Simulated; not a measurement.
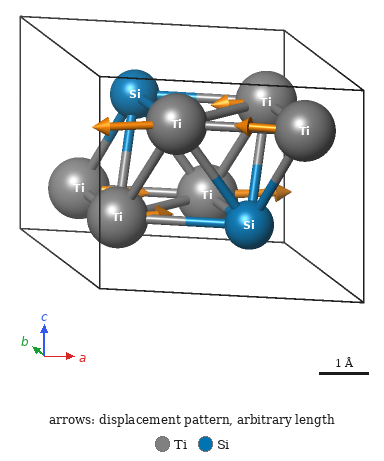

The lowest optical mode of a crystal of Ti3Si, space group P6₃/mmc (No. 194), at the zone centre. Displacements are drawn as orange arrows; their common scale and sign are arbitrary. The picture is a ball-and-stick view of the cell of the calculation, seen slightly off an axis.

Computed with DFT PBEsol, scalar-relativistic, plane waves, PAW.

Input file:
```yaml
crystal:
  lattice:
    - [5.5798487606, 0.0, 0.0]
    - [-2.7899243803, 4.832290776, 0.0]
    - [0.0, 0.0, 4.4880980615]
  atoms:
    - { symbol: Ti, position: [0.3426840011, 0.1713420006, 0.75] }
    - { symbol: Ti, position: [0.8286579994, 0.1713420006, 0.75] }
    - { symbol: Ti, position: [0.8286579994, 0.6573159989, 0.75] }
    - { symbol: Ti, position: [0.6573159989, 0.8286579994, 0.25] }
    - { symbol: Ti, position: [0.1713420006, 0.8286579994, 0.25] }
    - { symbol: Ti, position: [0.1713420006, 0.3426840011, 0.25] }
    - { symbol: Si, position: [0.3333333333, 0.6666666667, 0.75] }
    - { symbol: Si, position: [0.6666666667, 0.3333333333, 0.25] }
basis:
  ecutwfc: 420
kpoints:
  mp_grid: { grid: [6, 6, 8] }
hamiltonian:
  xc: pbesol
scf:
  occupations: { method: fermi_dirac, width: 0.15 }
output:
  eigenvalues: true
phonons:
  method: dfpt
  eigenvectors: true
  qmesh: [2, 2, 2]
  temperatures: { t_max: 1000, t_step: 100 }
  qpath:
    path:
      - [[0.0, 0.0, 0.0], [0.5, 0.0, 0.0], [0.33333333, 0.33333333, 0.0], [0.0, 0.0, 0.0], [0.0, 0.0, 0.5], [0.5, 0.0, 0.5], [0.33333333, 0.33333333, 0.5], [0.0, 0.0, 0.5]]
      - [[0.5, 0.0, 0.5], [0.5, 0.0, 0.0]]
      - [[0.33333333, 0.33333333, 0.5], [0.33333333, 0.33333333, 0.0]]
    npoints: 8
```

Launched with:
```bash
dft run input.yaml --threads 4 --pin off --max-ram 12288MiB --backend cpu --events-out ev --progress --plain --runs-dir out
```

The frequencies depend somewhat on the k-mesh and the smearing.

Is this crystal at a minimum with respect to the drawn distortion?

Answer. Yes: this softest mode has a real frequency, and so have all others here. That speaks for this wave vector alone: the rest of the zone isn't judged here. This is the E₂g mode (doubly degenerate; one member of the set is drawn) at 84 cm⁻¹, the lowest optical level, Raman-active by symmetry. The Si atoms hardly move; atoms of one kind move against one another, with no net shift of their sublattice.

Timing: the PBEsol phonon run behind this needed 8 min (wall time) on 4 threads of Arm Neoverse V1, with a peak memory of 2 GiB. The host was shared with other jobs. The program was a development build.
